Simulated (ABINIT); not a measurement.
## NbAl₃: geometry relaxation

System: NbAl₃ (I4/mmm, 4 atoms in the cell).
Method: Kohn-Sham DFT of a periodic cell, PBE, JTH PAW PBE v2.0, no spin polarisation (ABINIT 10.8.3).

The structure derives from a Materials Project entry. The input holds or restrains some coordinates.

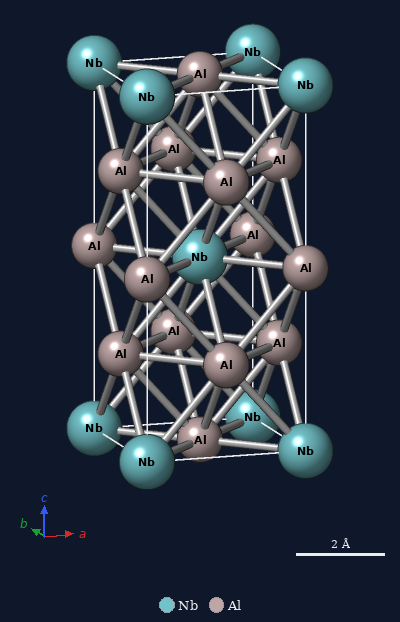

Fig. 1: The starting structure (ball-and-stick view of the cell 2 times as large as that of the calculation, set on its symmetry axes, seen slightly off an axis).

**Results in brief**

- outcome: converged under the restraints of the input
- space group (tolerance 0.01 Å): I4/mmm (139)
- electrons treated: 22
- free energy: −1739.0232 eV
- Fermi energy: 10.837 eV
- gap on the k-point mesh: none (metallic)
- pressure: 0.02 GPa
- final volume: 64.01 Å³
- largest force (length of the vector) at the end, held atoms and coordinates included: under 0.001 eV/Å
- final cell: a = 5.101 Å, b = 5.101 Å, c = 5.101 Å, α = 135.63°, β = 135.63°, γ = 64.55°
- hardware: 1 thread of Intel Xeon @ 2.90GHz (Ice Lake), 192 GiB of memory available, shared host
- wall time: 86 s
- peak memory: 0.13 GiB

**Input file**
```python
import json, os
import numpy as np
from ase.constraints import FixSymmetry
from ase.optimize import BFGS
from ase.filters import FrechetCellFilter
from ase.units import GPa
from ase.calculators.abinit import Abinit, AbinitProfile
from ase import Atoms

atoms = Atoms(['Nb', 'Al', 'Al', 'Al'],
              cell=[[-1.9169829227, 1.9169829227, 4.2924503537], [1.9169829227, -1.9169829227, 4.2924503537], [1.9169829227, 1.9169829227, -4.2924503537]],
              scaled_positions=[[0.0, 0.0, 0.0], [0.25, 0.75, 0.5], [0.75, 0.25, 0.5], [0.5, 0.5, 0.0]],
              pbc=True)

profile = AbinitProfile(command='abinit', pp_paths=[os.path.abspath('pseudos')])
params = dict(
    pps='pawxml', xc='PBE',
    chksymtnons=0,
    tolsym=1e-05,
    ecut=435.3822,
    pawecutdg=870.7644,
    pawxcdev=0,
    kptopt=1,
    ngkpt=[6, 6, 6],
    nshiftk=1,
    shiftk=[0.0, 0.0, 0.0],
    ixc=11,
    nband=15,
    occopt=3,
    tsmear=0.05,
    nstep=100,
    tolvrs=1e-09,
    prtwf=0,
    prtden=0,
    ecutsm=0.5,
)

atoms.calc = Abinit(profile=profile, directory='run', **params)
atoms.set_constraint(FixSymmetry(atoms, symprec=1e-4))
opt = BFGS(FrechetCellFilter(atoms), trajectory='opt.traj')
converged = opt.run(fmax=0.05, steps=30)
print('converged', converged)
print('cell (A)', np.round(atoms.cell[:], 5).tolist())
energy = atoms.get_potential_energy()
forces = atoms.get_forces()
stress = atoms.get_stress()
print(f'energy {energy:.6f} eV')
print('forces (eV/A)')
print(np.round(forces, 5))
print('stress (GPa, Voigt, tension positive)', np.round(stress / GPa, 4))
json.dump(dict(energy=energy, forces=forces.tolist(), stress=stress.tolist(), cell=atoms.cell.tolist(), frac=atoms.get_scaled_positions(wrap=False).tolist()), open('results.json', 'w'))
```

**File abinit.in**
```
chksymtnons 0
ecut 435.3822 eV
ecutsm 0.5
ixc 11
kptopt 1
natom 4
nband 15
ngkpt
6 6 6
nshiftk 1
nsppol 1
nstep 100
occopt 3
pawecutdg 870.7644 eV
pawxcdev 0
prtden 0
prtwf 0
shiftk
0.0 0.0 0.0
tolsym 1e-05
tolvrs 1e-09
tsmear 0.05 eV
#Definition of the unit cell
acell
1.00000000000000 1.00000000000000 1.00000000000000 Angstrom
rprim
-1.92622905730957 1.92622905730957 4.31313858199387
1.92622905730957 -1.92622905730957 4.31313858199387
1.92622905730957 1.92622905730957 -4.31313858199387
chkprim 0 # Allow non-primitive cells
#Definition of the atom types
ntypat 2
znucl 13 41
#Enumerate different atomic species
typat
 2 1 1 1
pseudos "./pseudos/Al.GGA_PBE-JTH.xml,
./pseudos/Nb.GGA_PBE-JTH.xml"
#Definition of the atoms
xcart
0.00000000000000 0.00000000000000 0.00000000000000
3.64004537394413 0.00000000000000 4.07532533137453
0.00000000000000 3.64004537394413 4.07532533137453
0.00000000000000 0.00000000000000 8.15065066274905
chkexit 1 # abinit.exit file in the running directory terminates after the current SCF
```

Launched with:
```bash
python run.py
```

**Output**
```
Step          Energy          fmax
BFGS:    0    -1739.017258        0.188337
BFGS:    1    -1739.019074        0.161705
BFGS:    2    -1739.022654        0.007179
converged True
cell (A) [[-1.92623, 1.92623, 4.31314], [1.92623, -1.92623, 4.31314], [1.92623, 1.92623, -4.31314]]
energy -1739.022654 eV
forces (eV/A)
[[0. 0. 0.]
 [0. 0. 0.]
 [0. 0. 0.]
 [0. 0. 0.]]
stress (GPa, Voigt, tension positive) [ 0.0104  0.0104 -0.0719 -0.     -0.     -0.    ]
```

**Trajectory as extended XYZ (Å, eV, eV/Å), 3 frames, from step=0 to step=2**
```
4
Lattice="-1.9170 1.9170 4.2924 1.9170 -1.9170 4.2924 1.9170 1.9170 -4.2924" Properties=species:S:1:pos:R:3:forces:R:3 step=0 energy=-1739.01726
Nb    0.0000    0.0000    0.0000    0.0000   0.0000   0.0000
Al    1.9170    0.0000    2.1462    0.0000   0.0000   0.0000
Al    0.0000    1.9170    2.1462    0.0000   0.0000   0.0000
Al    0.0000    0.0000    4.2924    0.0000   0.0000   0.0000
4
Lattice="-1.9183 1.9183 4.2953 1.9183 -1.9183 4.2953 1.9183 1.9183 -4.2953" Properties=species:S:1:pos:R:3:forces:R:3 step=1 energy=-1739.01907
Nb    0.0000    0.0000    0.0000    0.0000   0.0000   0.0000
Al    1.9183    0.0000    2.1477    0.0000   0.0000   0.0000
Al    0.0000    1.9183    2.1477    0.0000   0.0000   0.0000
Al    0.0000    0.0000    4.2953    0.0000   0.0000   0.0000
4
Lattice="-1.9262 1.9262 4.3131 1.9262 -1.9262 4.3131 1.9262 1.9262 -4.3131" Properties=species:S:1:pos:R:3:forces:R:3 step=2 energy=-1739.02265
Nb    0.0000    0.0000    0.0000    0.0000   0.0000   0.0000
Al    1.9262    0.0000    2.1566    0.0000   0.0000   0.0000
Al    0.0000    1.9262    2.1566    0.0000   0.0000   0.0000
Al    0.0000    0.0000    4.3131    0.0000   0.0000   0.0000
```

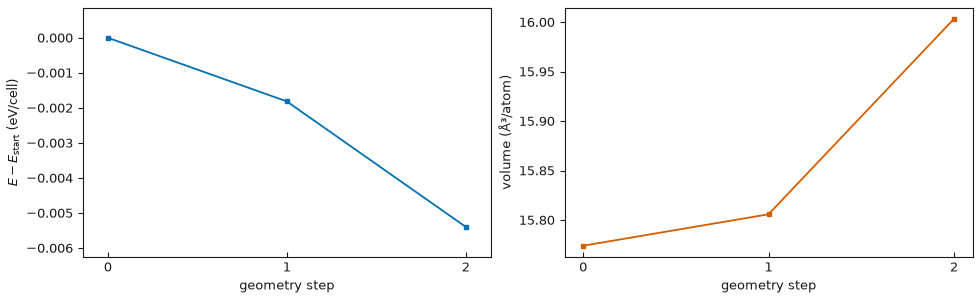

Fig. 2: Progress of the restrained relaxation, step by step (steps are counted from 0). No atom moves by more than 0.005 Å relative to the cell. The volume changes by +1.5 %, with a = b 3.834 → 3.852 Å (+0.5 %), c 8.585 → 8.626 Å (+0.5 %). Distances before and after: Nb1–Al2 2.878 → 2.892 Å, Al2–Al4 2.878 → 2.892 Å, Nb1–Al4 2.711 → 2.724 Å, Al2–Al3 2.711 → 2.724 Å. The space group stays I4/mmm (No. 139). After 2 geometry steps the energy has fallen by 5.4 meV per cell of the calculation. All forces vanish by symmetry, so only the cell relaxes. (Atoms are counted from 1 in the order of the input.)
